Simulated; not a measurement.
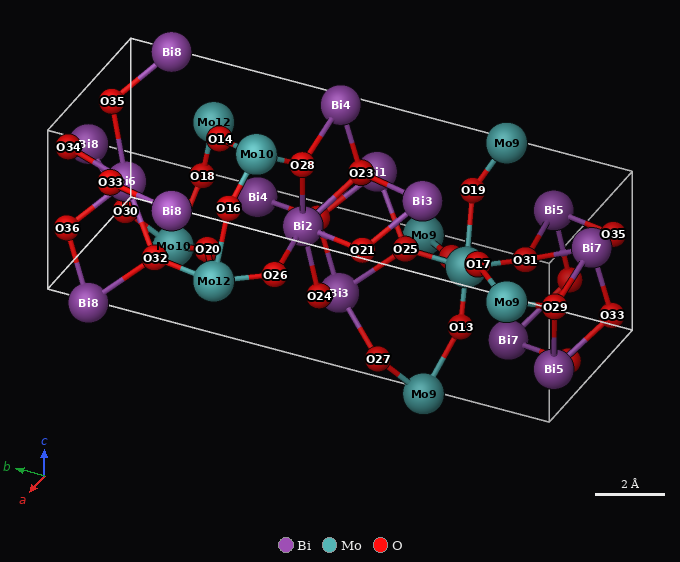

*The input geometry (ball-and-stick view of the cell of the calculation, seen at an oblique angle; atoms are numbered from 1 in the order of the input). An atom can appear more than once, as a periodic image.*

**Band-structure calculation, with input and output: Bi2MoO6 (part 1 of 2)**

System: Bi2MoO6 (Pca2₁, 36 atoms in the cell).
Method: DFT PBEsol, scalar-relativistic, plane waves, PAW, no spin polarisation.

The structure derives from an entry of the Crystallography Open Database. Figures and captions count atoms from 1; the log counts them from 0 in places.

## The program's output
```
scf.n_extra_bands = 90 over 160 filled bands (N_el = 320.0): the run solves 250 bands
Engine: dft, x86_64-unknown-linux-gnu
Pseudopotentials: kind: paw
Pseudopotential: Bi, paw, valence charge 15, recommended cutoff 420 eV (normal), Bi.paw
Pseudopotential: Mo, paw, valence charge 14, recommended cutoff 420 eV (normal), Mo.paw
Pseudopotential: O, paw, valence charge 6, recommended cutoff 420 eV (normal), O.paw
Functional definition: PBEsol
  exchange = pbesol_x
  correlation = pbesol_c
Crystal: 36 atoms, lattice volume = 491.639 Å³
Basis set: ecut = 420 eV, 9571 PW (Γ), exchange–correlation on 80×240×80 points (8 copies of the dense FFT grid, shifted against one another)
Bands: 250, of which v1, the nominal top of the filled ones, is band 160 counted from 1 (159 counted from 0)
Symmetry: 4 space group operations
Space group: Pca21 (ITA 29), of the structure as read, at distance tolerance 7.9e-5 Å
k-points: 32 of 72 (time reversal used)
Non-local potential: Bi, projectors of the file, l = 0: 2, l = 1: 2, l = 2: 2, l = 3: 2
Non-local potential: Mo, projectors of the file, l = 0: 3, l = 1: 2, l = 2: 2, l = 3: 1
Non-local potential: O, projectors of the file, l = 0: 2, l = 1: 2, l = 2: 1
PAW form: soft (Blöchl's): semilocal exchange-correlation on the pseudo side does not see the compensation charge
PAW frozen core: Bi, regenerated for the run's functional, and the local potential with it (the file was generated under x = pbe(κ = 0.804, μ = 0.2195149727645171), c = pbe(β = 0.06672455060314922))
PAW frozen core: Mo, regenerated for the run's functional, and the local potential with it (the file was generated under x = pbe(κ = 0.804, μ = 0.2195149727645171), c = pbe(β = 0.06672455060314922))
PAW frozen core: O, regenerated for the run's functional, and the local potential with it (the file was generated under x = pbe(κ = 0.804, μ = 0.2195149727645171), c = pbe(β = 0.06672455060314922))
PAW one-centre angular grid: Bi, 590 points (default); XC on 64 Gauss nodes
PAW one-centre angular grid: Mo, 590 points (default); XC on 64 Gauss nodes
PAW one-centre angular grid: O, 110 points (default); XC on 64 Gauss nodes
Initial density: superposition of atomic densities (neutral atoms: chi_scale 0, normalization atom), corrected by the library's trained network
Initial wavefunctions: pseudopotential atomic-orbital guess
Functional: x = pbesol(κ = 0.804, μ = 0.12345679012345678), c = pbesol(β = 0.046)
SCF iter   1: F=—  HF=-130985.269150 eV  |F-HF|=—  |Δ(HF+E_count)|=         —  Δρ=1.55e-2  dr2=9.41e-1  ethr=1.77e-3  ⟨swp⟩=6.4  Hψ=34310  notcnv=0  defer=976
preconditioner: auto → Resta (q_TF=auto, 2.540 Å⁻¹)  ε∞=3.0  [insulator: Δε(μ)=1.901 eV  Ē_g=19.961 eV  σ=0.020 eV  W_gap=1.00  n_scr=120 (ndim 8)  ℏωp=28.4 eV  f_vac=0.015  D(μ)=0.00/eV (n_scr^D=0)  ε∞_Penn≈3.0]
SCF iter   2: F=—  HF=-130985.095934 eV  |F-HF|=—  |Δ(HF+E_count)|=   1.73e-1  Δρ=6.84e-3  dr2=3.00e-1  ethr=2.94e-4  ⟨swp⟩=2.0  Hψ=11742  notcnv=0  defer=2658
SCF iter   3: F=—  HF=-130985.048329 eV  |F-HF|=—  |Δ(HF+E_count)|=   4.76e-2  Δρ=2.28e-3  dr2=1.71e-2  ethr=9.36e-5  ⟨swp⟩=2.1  Hψ=7885  notcnv=0  defer=2658
SCF iter   4: F=—  HF=-130985.045787 eV  |F-HF|=—  |Δ(HF+E_count)|=   2.54e-3  Δρ=9.61e-4  dr2=2.94e-3  ethr=5.34e-6  ⟨swp⟩=2.0  Hψ=8519  notcnv=0  defer=2658
SCF iter   5: F=—  HF=-130985.045813 eV  |F-HF|=—  |Δ(HF+E_count)|=   2.64e-5  Δρ=5.08e-4  dr2=1.43e-3  ethr=9.18e-7  ⟨swp⟩=2.0  Hψ=8513  notcnv=0  defer=2658
SCF iter   6: F=—  HF=-130985.045693 eV  |F-HF|=—  |Δ(HF+E_count)|=   1.20e-4  Δρ=1.38e-4  dr2=9.88e-5  ethr=4.48e-7  ⟨swp⟩=2.0  Hψ=7524  notcnv=0  defer=2658
SCF iter   7: F=—  HF=-130985.045208 eV  |F-HF|=—  |Δ(HF+E_count)|=   4.85e-4  Δρ=7.92e-5  dr2=2.82e-5  ethr=3.09e-8  ⟨swp⟩=2.1  Hψ=9557  notcnv=0  defer=2658
SCF iter   8: F=—  HF=-130985.045213 eV  |F-HF|=—  |Δ(HF+E_count)|=   5.25e-6  Δρ=3.61e-5  dr2=5.61e-6  ethr=8.81e-9  ⟨swp⟩=2.1  Hψ=6530  notcnv=0  defer=2658
SCF iter   9: F=—  HF=-130985.045215 eV  |F-HF|=—  |Δ(HF+E_count)|=   1.65e-6  Δρ=1.86e-5  dr2=1.86e-6  ethr=1.75e-9  ⟨swp⟩=2.0  Hψ=8518  notcnv=0  defer=2658
SCF iter  10: F=-130985.045215 eV  HF=-130985.045215 eV  |F-HF|=1.64e-8  |Δ(HF+E_count)|=   2.83e-8  Δρ=3.54e-6  dr2=4.38e-8  ethr=3.13e-11  ⟨swp⟩=16.6  Hψ=71917  notcnv=0
SCF 1 converged in 10 iterations: F = -130985.045215 eV  dr2 = 4.38e-8
  greatest PAW one-centre occupation: 0.999 electrons in one spin orbital (limit 2), on the Mo atom at site 11 (counted from 0), in its partial waves of l = 0
```

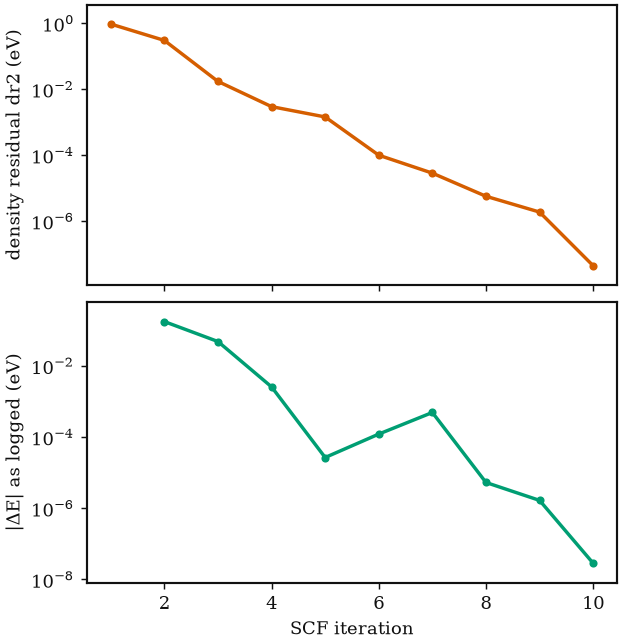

*Convergence of the self-consistent field: density residual dr2 and size of the energy change against the SCF iteration.*

The residual falls at every step.

```
NSCF: frozen V_eff on 124 k-points
NSCF: frozen V_eff on 50 k-points
SCF converged after 10 iterations
Free energy (F): -130985.045215 eV
Harris-Foulkes:  -130985.045215 eV  (|F-HF|=1.64e-8)
Internal energy: -130985.045215 eV  (E = F + TS)
E sigma→0 (E₀):  -130985.045215 eV
Fermi energy:    10.473054 eV
--- Per-component energies (eV) ---
  E_band       = -1409.070208
  E_kinetic    = 8344.339916
  E_local      = -23896.532100  (includes V_loc(G=0)·N_el)
  E_nonlocal   = 6258.388793
  E_hartree    = 7959.987120
  E_xc         = -3677.632812
  E_vxc        = -4305.228259  (∫ρ·V_xc dr)
  E_paw        = -100299.438396  (= ΣΔE_a)
  E_vpaw       = -3730.070478  (= ΣTr[D̂ρ^β])
  E_aug_tail   = 0.054392  (compensation charges beyond the density's cutoff)
  E_ewald      = -25676.614252
  E_core_change = 2.402125  (= ΣΔE_core)
  E_smearing   = -0.000000  (= −TS)
  E_closure    = 0.000000  (closes the sum)
  Σ components = -130985.045215   (vs F -130985.045215, Δ=0.00e0)
--- Forces (eV/Å), atoms counted from 1 ---
  atom   1  Bi     0.00108056     0.00022648    -0.00103249
  atom   2  Bi    -0.00108056    -0.00022648    -0.00103249
  atom   3  Bi    -0.00108056     0.00022648    -0.00103249
  atom   4  Bi     0.00108056    -0.00022648    -0.00103249
  atom   5  Bi     0.00152021    -0.00094713    -0.00177275
  atom   6  Bi    -0.00152021     0.00094713    -0.00177275
  atom   7  Bi    -0.00152021    -0.00094713    -0.00177275
  atom   8  Bi     0.00152021     0.00094713    -0.00177275
  atom   9  Mo    -0.00416118    -0.00344545     0.00208115
  atom  10  Mo     0.00416118     0.00344545     0.00208115
  atom  11  Mo     0.00416118    -0.00344545     0.00208115
  atom  12  Mo    -0.00416118     0.00344545     0.00208115
  atom  13  O     -0.00104441     0.00103513    -0.00179907
  atom  14  O      0.00104441    -0.00103513    -0.00179907
  atom  15  O      0.00104441     0.00103513    -0.00179907
  atom  16  O     -0.00104441    -0.00103513    -0.00179907
  atom  17  O     -0.00339228     0.00039525     0.00002851
  atom  18  O      0.00339228    -0.00039525     0.00002851
  atom  19  O      0.00339228     0.00039525     0.00002851
  atom  20  O     -0.00339228    -0.00039525     0.00002851
  atom  21  O      0.00064518     0.00084264     0.00073491
  atom  22  O     -0.00064518    -0.00084264     0.00073491
  atom  23  O     -0.00064518     0.00084264     0.00073491
  atom  24  O      0.00064518    -0.00084264     0.00073491
  atom  25  O     -0.00002289     0.00414364     0.00032821
  atom  26  O      0.00002289    -0.00414364     0.00032821
  atom  27  O      0.00002289     0.00414364     0.00032821
  atom  28  O     -0.00002289    -0.00414364     0.00032821
  atom  29  O     -0.00063654    -0.00066305     0.00018995
  atom  30  O      0.00063654     0.00066305     0.00018995
  atom  31  O      0.00063654    -0.00066305     0.00018995
  atom  32  O     -0.00063654     0.00066305     0.00018995
  atom  33  O     -0.00031772    -0.00008642     0.00126023
  atom  34  O      0.00031772     0.00008642     0.00126023
  atom  35  O      0.00031772    -0.00008642     0.00126023
  atom  36  O     -0.00031772     0.00008642     0.00126023
  max |Σ_I F_I| component: 7.46e-5 eV/Å
--- Stress (GPa, compression-positive) ---
        0.030225       0.000000       0.000000
        0.000000       0.028803       0.000000
        0.000000       0.000000       0.020374
  P = ⅓ Tr σ = 0.0265 GPa (0.265 kbar)
--- Band table (eV; the first three rows and the last of 32) ---
  k-point 0: bands = ["-52.1366", "-52.1366", "-52.1337", "-52.1337", "-26.5167", "-26.5167", "-26.4597", "-26.4597", "-26.3993", "-26.3993", "-26.3480", "-26.3480", "-26.3296", "-26.3296", "-26.3273", "-26.3273", "-12.4249", "-12.4207", "-12.4099", "-12.3944", "-12.3828", "-12.3786", "-12.2018", "-12.2018", "-12.1917", "-12.1891", "-12.1751", "-12.1748", "-12.1685", "-12.1625", "-12.1593", "-12.1553", "-12.1508", "-12.1395", "-12.1368", "-12.1321", "-12.1299", "-12.1219", "-12.1205", "-12.1147",
      "-12.1121", "-12.1063", "-12.1034", "-12.0988", "-12.0969", "-12.0968", "-12.0953", "-12.0876", "-12.0834", "-12.0833", "-12.0746", "-12.0742", "-12.0661", "-12.0647", "-12.0628", "-12.0565", "-9.0887", "-8.9997", "-8.4012", "-8.2708", "-7.7812", "-7.7793", "-7.6480", "-7.6235", "-7.4834", "-7.3738", "-7.3434", "-7.2741", "-7.1395", "-7.1305", "-7.0456", "-6.9976", "-6.9695", "-6.9415", "-6.7967", "-6.7560", "-6.6471", "-6.4968", "-6.2816", "-6.2458",
      "-0.4925", "-0.4544", "-0.3285", "-0.3022", "-0.1395", "-0.0042", "2.1629", "2.3294", "3.2802", "3.3028", "3.4754", "3.5230", "3.8605", "3.9138", "3.9559", "4.1918", "4.2022", "4.4860", "4.5153", "4.8155", "4.9798", "4.9842", "5.0727", "5.1351", "5.1689", "5.2842", "5.4836", "5.5014", "5.6147", "5.8549", "6.0260", "6.0356", "6.0414", "6.1439", "6.2291", "6.3439", "6.3503", "6.3773", "6.3793", "6.4405",
      "6.5032", "6.6787", "6.7333", "6.7744", "6.9031", "6.9322", "6.9637", "7.0835", "7.1091", "7.1748", "7.1785", "7.4686", "7.6388", "7.6669", "7.7509", "7.8247", "7.9867", "8.0223", "8.0254", "8.0852", "8.1307", "8.2113", "8.2203", "8.3490", "8.3603", "8.3787", "8.4003", "8.4676", "8.5491", "8.7072", "8.7728", "8.7736", "8.7905", "8.8347", "8.8505", "8.8899", "8.9860", "9.0269", "9.2850", "9.5084",
      "11.4814", "11.5316", "12.1531", "12.2070", "12.3031", "12.5406", "12.6559", "12.7631", "12.8077", "12.8533", "12.8622", "12.8641", "13.0522", "13.2411", "13.2735", "13.2783", "13.6940", "13.9905", "14.0981", "14.1642", "14.3026", "14.3467", "14.4691", "14.8370", "14.9916", "15.1781", "15.6608", "15.6841", "15.9366", "16.0373", "16.1412", "16.1581", "16.1807", "16.2991", "16.3766", "16.6278", "16.6583", "16.6966", "16.6990", "17.0437",
      "17.4570", "17.4665", "17.7330", "17.7856", "18.6977", "19.0287", "19.5663", "19.5962", "19.9075", "19.9086", "20.6837", "20.7140", "20.7422", "20.7925", "20.9056", "21.0243", "21.2199", "21.2508", "21.4625", "21.4894", "21.5972", "21.6676", "22.2260", "22.3510", "22.4766", "22.7136", "22.7870", "22.7944", "22.8265", "23.0230", "23.0555", "23.1310", "23.2017", "23.4246", "23.6181", "23.7404", "24.0130", "24.0270", "24.0918", "24.4160",
      "24.4449", "24.5861", "24.6878", "24.9922", "25.0376", "25.1304", "25.2228", "25.2746", "25.3953", "25.5223"]
  k-point 1: bands = ["-52.1364", "-52.1364", "-52.1339", "-52.1339", "-26.5126", "-26.5126", "-26.4629", "-26.4629", "-26.3962", "-26.3962", "-26.3505", "-26.3505", "-26.3309", "-26.3308", "-26.3279", "-26.3279", "-12.4209", "-12.4181", "-12.3955", "-12.3897", "-12.3806", "-12.3642", "-12.2013", "-12.1965", "-12.1902", "-12.1857", "-12.1726", "-12.1707", "-12.1694", "-12.1674", "-12.1580", "-12.1575", "-12.1486", "-12.1417", "-12.1412", "-12.1356", "-12.1285", "-12.1276", "-12.1203", "-12.1174",
      "-12.1132", "-12.1081", "-12.1080", "-12.1076", "-12.1049", "-12.0983", "-12.0942", "-12.0898", "-12.0850", "-12.0831", "-12.0771", "-12.0756", "-12.0754", "-12.0723", "-12.0655", "-12.0590", "-8.9984", "-8.9044", "-8.3368", "-8.2003", "-7.7456", "-7.7400", "-7.7171", "-7.6099", "-7.5320", "-7.4224", "-7.3514", "-7.2936", "-7.1836", "-7.1781", "-7.1494", "-7.0587", "-6.9908", "-6.9312", "-6.7748", "-6.7330", "-6.6834", "-6.5131", "-6.3347", "-6.2976",
      "-0.4765", "-0.4325", "-0.1709", "-0.1174", "-0.0888", "-0.0448", "2.0224", "2.1612", "3.4354", "3.4556", "3.6057", "3.6520", "3.9923", "4.0124", "4.0426", "4.1710", "4.2628", "4.4963", "4.5198", "4.6360", "4.8369", "5.0628", "5.1043", "5.1101", "5.1700", "5.1845", "5.5442", "5.5879", "5.6143", "5.7959", "5.8214", "5.9650", "6.0144", "6.0372", "6.0610", "6.0868", "6.0960", "6.3614", "6.3895", "6.5701",
      "6.6021", "6.7105", "6.7140", "6.7179", "6.9450", "7.0148", "7.0316", "7.0957", "7.1679", "7.2526", "7.3181", "7.5198", "7.5923", "7.6722", "7.7477", "7.8020", "7.8268", "7.9389", "7.9547", "7.9743", "8.0790", "8.1580", "8.2705", "8.3972", "8.4188", "8.4343", "8.4373", "8.4719", "8.5232", "8.5637", "8.6566", "8.7216", "8.7666", "8.7708", "8.8455", "8.9075", "8.9930", "9.0102", "9.2714", "9.4744",
      "11.5768", "11.5779", "12.1459", "12.2542", "12.3032", "12.6983", "12.7153", "12.7832", "12.8401", "12.8456", "12.9920", "13.0077", "13.0599", "13.2321", "13.4638", "13.5221", "13.6209", "13.9025", "14.2707", "14.3072", "14.3440", "14.4542", "14.4991", "14.7429", "14.9682", "15.3058", "15.5723", "15.7509", "15.7998", "15.9267", "16.0160", "16.0559", "16.1392", "16.1755", "16.2983", "16.4719", "16.4918", "16.5448", "16.6311", "16.7865",
      "17.4428", "17.4844", "17.5192", "17.5665", "18.9993", "19.1706", "19.7119", "19.7547", "19.9583", "20.0373", "20.7340", "20.8788", "20.9307", "20.9326", "21.0454", "21.1261", "21.3333", "21.3814", "21.4329", "21.5255", "21.5741", "21.7792", "22.0002", "22.3764", "22.4223", "22.6970", "22.7015", "22.7851", "22.9269", "22.9507", "23.1324", "23.2676", "23.4277", "23.5597", "23.6228", "23.7925", "23.7994", "24.0678", "24.1362", "24.4626",
      "24.5205", "24.5949", "24.8005", "24.8048", "25.0268", "25.1604", "25.2969", "25.3320", "25.4009", "25.5131"]
```

Cost: the PBEsol single point behind this (36 atoms in its input) took 7.5 min of wall time on 8 threads of Intel Xeon at 2.7 GHz, with a peak memory of 12 GiB. The command was `dft run input.yaml --threads 8 --pin off --max-ram 22528MiB --backend cpu --events-out ev --progress --plain --runs-dir out`. The host was shared, and the program was a development build.
